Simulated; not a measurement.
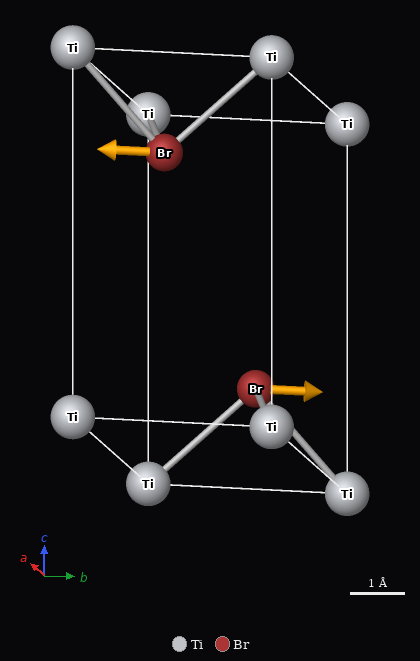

The lowest optical mode of solid TiBr2, space group P-3m1 (No. 164), at the zone centre. The orange arrows give the relative displacements of the atoms. Style: ball-and-stick. Shown: the cell of the calculation, from a free direction.

Computed with DFT PBE, scalar-relativistic, plane waves, PAW. (plane-wave cutoff 420 eV; k-point mesh 12 × 12 × 6; occupations gaussian; smearing width 0.2 eV; collinear spin)

The frequencies depend somewhat on the k-mesh and the smearing.

> Is this crystal at a minimum with respect to the drawn distortion?

Yes: this softest mode has a real frequency, and so have all others here. That speaks for this wave vector alone: the rest of the zone isn't judged here. This is the E_g mode (doubly degenerate; one member of the set is drawn) at 13.5 meV, the lowest optical level, Raman-active by symmetry. The Ti atoms stay at rest; atoms of one kind move against one another, with no net shift of their sublattice.

Limits of the set-up: without a dispersion correction the spacing of layers or molecules that only dispersion holds together is unreliable.

The PBE phonon run behind this took 16 min (wall time) on one thread of Arm Neoverse V2, with a peak memory of 1.8 GiB. The command was `dft run input.yaml --threads 1 --pin off --max-ram 2560MiB --backend cpu --events-out ev --progress --plain --runs-dir out`. The host was shared with other jobs. The program was a development build.
